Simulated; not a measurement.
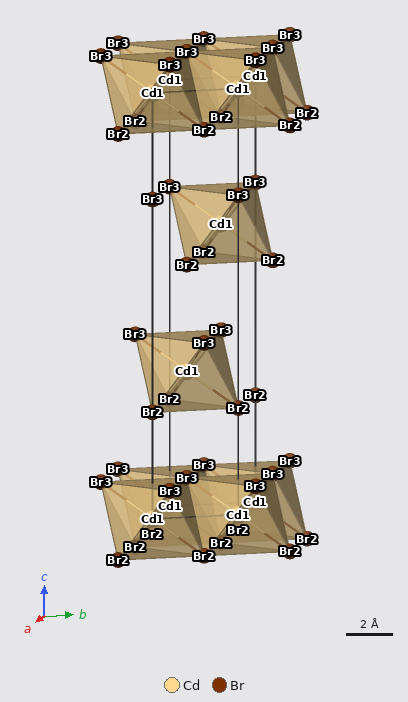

Figure 1. The structure as given in the input (polyhedral view of the cell 3 times as large as that of the calculation, set on its symmetry axes, seen slightly off an axis; polyhedra are completed across the faces of the cell; atoms are numbered from 1 in the order of the input).

**CdBr$_{2}$: a failed or faulty run and its cure**

System: CdBr$_{2}$ (R-3m, 3 atoms in the cell).
Method of run 1: DFT, r2SCAN, plane waves, PAW.

The structure derives from an entry of the Crystallography Open Database. The geometry comes from this level: r2scan-rvv10. Text and figures count atoms from 1; the logs count them from 0 in places.

**Input, run 1**
```yaml
crystal:
  lattice:
    - [1.9905408214, 1.149239279, 6.282793985]
    - [-1.9905408214, 1.149239279, 6.282793985]
    - [0.0, -2.2984785581, 6.282793985]
  atoms:
    - { symbol: Cd, position: [0.0, 0.0, 0.0] }
    - { symbol: Br, position: [0.250247775, 0.250247775, 0.250247775] }
    - { symbol: Br, position: [0.749752225, 0.749752225, 0.749752225] }
kpoints:
  mp_grid: { grid: [0, 4, 4] }
hamiltonian:
  xc: r2scan
scf:
  occupations: { method: fixed }
  n_extra_bands: 4
output:
  forces: true
  stress: true
  eigenvalues: true
```

Launched with:
```bash
dft run input.yaml --threads 4 --pin off --max-ram 3686MiB --backend cpu --events-out ev --progress --plain --runs-dir out
```

Hardware: 4 CPU threads, shared host.

**Output (run 1)**
```
Error: invalid value for `kpoints.mp_grid.grid`: each dimension must be in 1..=255
```

What went wrong, and how is the input to be mended?

Answer. Some settings of this run were drawn to be unusual or wrong. The program refused the input: “invalid value for `kpoints.mp_grid.grid`: each dimension must be in 1..=255”

A run of the same system that converges differs from this input as follows (lines with − go, lines with + come):
```diff
-  mp_grid: { grid: [0, 4, 4] }
+  mp_grid: { grid: [6, 6, 6] }
```

**Output, shortened to warnings, some set-up lines, iterations and results (run 2)**
```
Basis set: ecut = 500 eV, 2201 PW (Γ), FFT grids on a1−a3, a2−a3, a3, exchange–correlation on 120×120×200 points (64 copies of the dense FFT grid, shifted against one another)
Symmetry: 12 space group operations
k-points: 32 of 216
Initial density: superposition of atomic densities (neutral atoms: chi_scale 0, normalization atom), corrected by the library's trained network
[...]
SCF iter   1: F=—  HF=-13857.073662 eV  |F-HF|=—  |Δ(HF+E_count)|=         —  Δρ=4.91e-3  dr2=2.38e-2  dr2_τ=1.98e-2  ethr=1.77e-3  ⟨swp⟩=5.0  Hψ=2743  notcnv=0  defer=64
SCF iter   2: F=—  HF=-13857.082822 eV  |F-HF|=—  |Δ(HF+E_count)|=   9.16e-3  Δρ=2.70e-3  dr2=5.82e-3  dr2_τ=6.51e-4  ethr=6.99e-5  ⟨swp⟩=2.2  Hψ=1358  notcnv=0  defer=64
SCF iter   3: F=—  HF=-13857.083466 eV  |F-HF|=—  |Δ(HF+E_count)|=   6.44e-4  Δρ=3.77e-4  dr2=1.42e-4  dr2_τ=1.42e-5  ethr=1.71e-5  ⟨swp⟩=2.2  Hψ=986  notcnv=0  defer=64
SCF iter   4: F=—  HF=-13857.083519 eV  |F-HF|=—  |Δ(HF+E_count)|=   5.25e-5  Δρ=7.90e-5  dr2=5.08e-6  dr2_τ=5.00e-7  ethr=4.18e-7  ⟨swp⟩=2.0  Hψ=1178  notcnv=0  defer=64
SCF iter   5: F=—  HF=-13857.083511 eV  |F-HF|=—  |Δ(HF+E_count)|=   7.35e-6  Δρ=1.86e-5  dr2=4.07e-7  dr2_τ=1.95e-8  ethr=1.49e-8  ⟨swp⟩=2.0  Hψ=1082  notcnv=0  defer=34
SCF iter   6: F=-13857.083512 eV  HF=-13857.083512 eV  |F-HF|=1.46e-10  |Δ(HF+E_count)|=   1.36e-7  Δρ=9.90e-6  dr2=6.30e-8  dr2_τ=3.63e-9  ethr=2.94e-10  ⟨swp⟩=8.2  Hψ=3788  …
SCF 1 converged in 6 iterations: F = -13857.083512 eV  dr2 = 6.30e-8
SCF converged after 6 iterations
Free energy (F): -13857.083512 eV
Harris-Foulkes:  -13857.083512 eV  (|F-HF|=1.46e-10)
Internal energy: -13857.083512 eV  (E = F + TS)
E sigma→0 (E₀):  -13857.083512 eV
Fermi energy:    3.909488 eV
--- Per-component energies (eV) ---
  E_band       = -600.131582
  E_kinetic    = 773.340003
  E_local      = -5175.943479  (includes V_loc(G=0)·N_el)
  E_nonlocal   = 176.416194
  E_hartree    = 2328.376849
  E_xc         = -669.224464
  E_vxc        = -473.440159  (∫ρ·V_xc dr)
  E_paw        = -8648.503409  (= ΣΔE_a)
  E_vpaw       = -585.603200  (= ΣTr[D̂ρ^β])
  E_aug_tail   = 0.000006  (compensation charges beyond the density's cutoff)
  E_vtau       = 28.359006  (kinetic-family band-sum trace: ∫τ·v_τ [+ j·A + Jᵃ·Aᵃ] dr)
  E_ewald      = -2640.664054
  E_core_change = -0.881158  (= ΣΔE_core)
  E_smearing   = -0.000000  (= −TS)
  E_closure    = -0.000000  (closes the sum)
  Σ components = -13857.083512   (vs F -13857.083512, Δ=0.00e0)
--- Forces (eV/Å), atoms counted from 1 ---
  atom   1  Cd    -0.00000000     0.00000000    -0.00000000
  atom   2  Br     0.00000000    -0.00000000     0.01072582
  atom   3  Br    -0.00000000     0.00000000    -0.01072582
  max |Σ_I F_I| component: 1.73e-18 eV/Å
--- Stress (GPa, compression-positive) ---
        0.917657       0.000000       0.000000
        0.000000       0.917657       0.000000
        0.000000       0.000000       0.874619
  P = ⅓ Tr σ = 0.9033 GPa (9.033 kbar)
```

**The two runs side by side**

| quantity | run 1 | run 2 |
| --- | --- | --- |
| outcome | refused | converged |
| free energy per atom (eV) | – | −4619.0278 |
| gap on the mesh (eV) | – | 3.44 |
| pressure (GPa) | – | 0.90 |
| volume per atom (Å³) | – | 28.75 |
| largest force (eV/Å) | – | 0.011 |
| SCF iterations | – | 6 |
| irreducible k-points | – | 32 |
| plane waves at Γ | – | 2201 |
